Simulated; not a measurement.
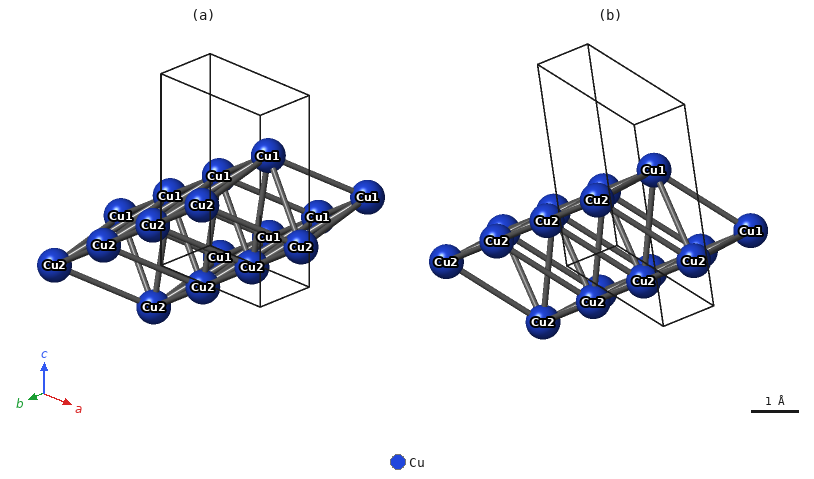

The structure of crystalline Cu (set up in P-1) before (left) and after (right) a relaxation, at one scale.

The picture is a ball-and-stick view of the cell of the calculation, reduced to other axes, repeated 2 × 4 × 1 with one cell outlined, seen from a free direction. Lengths and directions refer to the drawn axes.

Case: all atoms moved at random, sigma 0.15 Å for each component; relaxed back.

The calculation used an electronic-structure code, DFT r2SCAN, scalar-relativistic, plane waves, PAW. Set-up: plane-wave cutoff 500 eV; k-point mesh 14 × 14 × 14; occupations gaussian; smearing width 0.15 eV; no spin polarisation; cell and atoms relaxed; force threshold 0.01 eV/Å; at most 80 steps.

What changed between the two?

Answer. The energy falls by 211 meV per atom in 6 accepted moves (7 points after the start). The largest force component goes from 0.7 to 0.00036 eV/Å. The pressure goes from 1.46 to −0.02 GPa. The SCF was repeated once at an unchanged geometry on a basis and grid sized afresh for the cell, which shifted the energy by 0.8 meV per atom at most. The largest moves relative to the cell, 0.16 Å, are those of Cu1 and Cu2. Cu1 goes along [2 1 0]. The drawn cell changes as follows: a 2.439 → 2.536 Å (+4.0 %), b 2.477 → 2.535 Å (+2.4 %), c 4.160 → 4.370 Å (+5.0 %), β 107.0° → 125.4°; the volume changes by −4.7 %. Among the contacts that change: Cu1–Cu2 3.219 → 2.527 Å, Cu1–Cu2 (another image) 3.095 → 2.526 Å, Cu1–Cu2 (another image) 2.879 → 2.527 Å, Cu1–Cu2 (another image) 2.295 → 2.526 Å. New near contacts form, among them: Cu1–Cu2 (3.10 → 2.53 Å), Cu1–Cu2 (3.22 → 2.53 Å). Within 0.06 Å the space group is P-1 at the start and Fm-3m at the end; at a tighter tolerance it can be lower. The run took 2.8 min on 2 threads of AMD EPYC 9R45 96-Core Processor (Zen 5), with other jobs on the host, peak memory 1.2 GiB.
